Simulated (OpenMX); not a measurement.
## YN: 7 runs along one coordinate

System: YN (Fm-3m, 2 atoms in the cell).
Method: Kohn-Sham DFT of a periodic cell, PBE, OpenMX 2013 PBE set, no spin polarisation (OpenMX 3.8.5).

The 7 runs differ only in the geometry, by an even scaling of the cell at fixed fractional positions. The structure derives from an entry of the Crystallography Open Database.

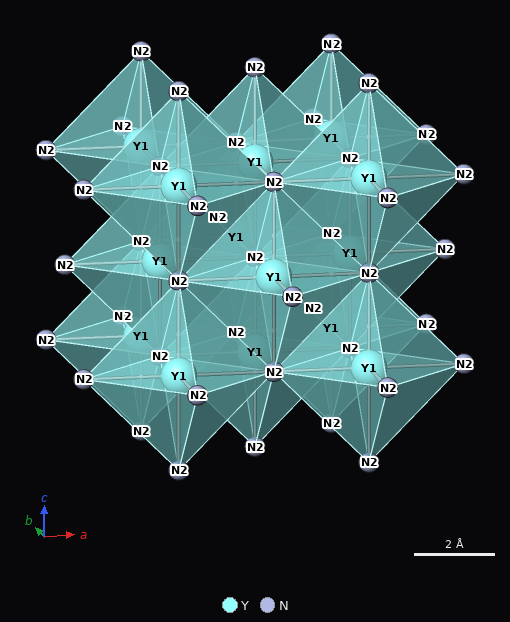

Figure 1. The structure of run 4 (polyhedral view of the cell 4 times as large as that of the calculation, set on its symmetry axes, seen slightly off an axis; polyhedra are completed across the faces of the cell; atoms are numbered from 1 in the order of the input).

**Input of run 4**
```
System.CurrrentDirectory             ./
System.Name                          YN
DATA.PATH                            ./DFT_DATA13
level.of.stdout                      1
level.of.fileout                     0
Species.Number                       2
<Definition.of.Atomic.Species
  Y   Y8.0-s3p2d2            Y_PBE13
  N   N6.0-s2p2d1            N_PBE13
Definition.of.Atomic.Species>

Atoms.Number                         2
Atoms.SpeciesAndCoordinates.Unit     FRAC
<Atoms.SpeciesAndCoordinates
    1  Y     0.0000000000    0.0000000000    0.0000000000   5.500  5.500
    2  N     0.5000000000    0.5000000000    0.5000000000   2.500  2.500
Atoms.SpeciesAndCoordinates>

Atoms.UnitVectors.Unit               Ang
<Atoms.UnitVectors
     0.0000000000    2.4385000000    2.4385000000
     2.4385000000    0.0000000000    2.4385000000
     2.4385000000    2.4385000000    0.0000000000
Atoms.UnitVectors>

scf.XcType                           GGA-PBE
scf.SpinPolarization                 off
scf.ElectronicTemperature            580.226
scf.energycutoff                     350.0
scf.maxIter                          100
scf.EigenvalueSolver                 band
scf.Kgrid                            9 9 9
scf.Mixing.Type                      rmm-diisk
scf.Init.Mixing.Weight               0.05
scf.Min.Mixing.Weight                0.001
scf.Max.Mixing.Weight                0.3
scf.Mixing.History                   25
scf.Mixing.StartPulay                8
scf.criterion                        1.0e-8
scf.stress.tensor                    on
MD.Type                              nomd
```

Command:
```bash
openmx YN.dat -nt 1 > YN.std
```

Run 3 has the same physical settings and fractional positions; its lattice vectors (Å) are:
```
   0.000000    2.422134    2.422134
   2.422134    0.000000    2.422134
   2.422134    2.422134    0.000000
```

**Results, with one run withheld**

| run | volume per atom (Å³) | free energy per atom, from the lowest run given (meV) |
| --- | --- | --- |
| 1 | 13.630 | 52.03 |
| 2 | 13.920 | 28.57 |
| 3 | 14.210 | ? |
| 4 | 14.500 | 3.35 |
| 5 | 14.790 | 0.00 |
| 6 | 15.080 | 2.33 |
| 7 | 15.370 | 9.48 |

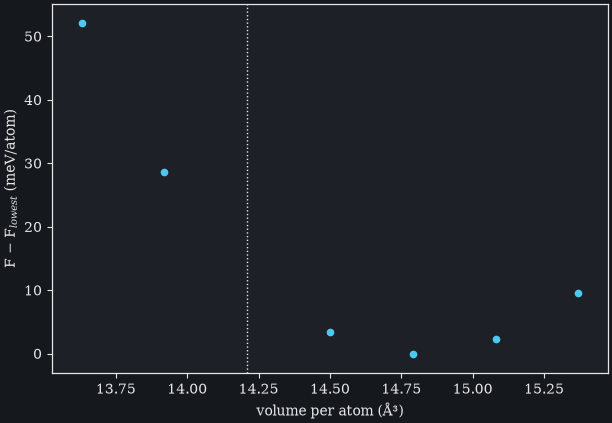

Figure 2. Free energy per atom of the runs given; the dotted line marks run 3.

Fit the runs given and predict run 3.

A cubic polynomial in V^(−2/3) (the Birch–Murnaghan form), fitted to the 6 runs given, misses them by at most 0.06 meV per atom. With x = V^(−2/3) − 0.16797 Å⁻², it reads F = 2.7663 + 2512.2 x + 5.8118e+05 x² + 2.9834e+05 x³ (meV per atom). At run 3 it gives 12.59 meV per atom, and the run itself gives 12.69. The fit has its minimum at 14.812 Å³ per atom, where V d²F/dV² gives 153 GPa: the bulk modulus at this level, since symmetry fixes the shape and the positions.

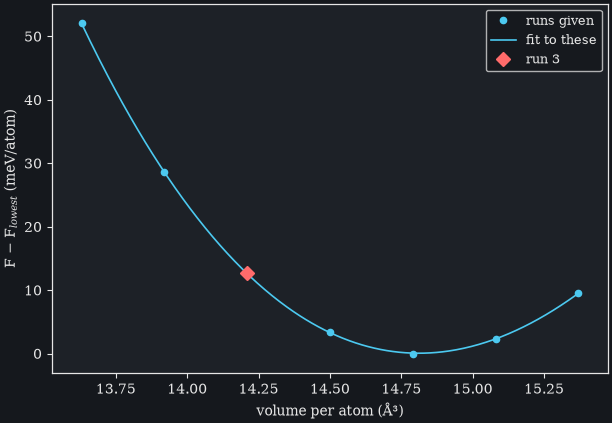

Figure 3. The fit and the withheld run.

**Some lines of the output (run 3)**
```
[...]
  Cell_Volume =    191.787747490498 (Bohr^3)
        Total energy (Hartree) at MD = 1
   kloop=0
   kloop=1
   kloop=364
```

Notes: With a small basis of atomic orbitals these values can differ much from converged plane-wave results.

Run times: 7 timed runs behind this (PBE single point; inputs of 2 atoms) took 78 s to 1.7 min of wall time each (median 98 s), on one thread of Arm Neoverse V1. The hosts were shared with other jobs, which can slow a run.
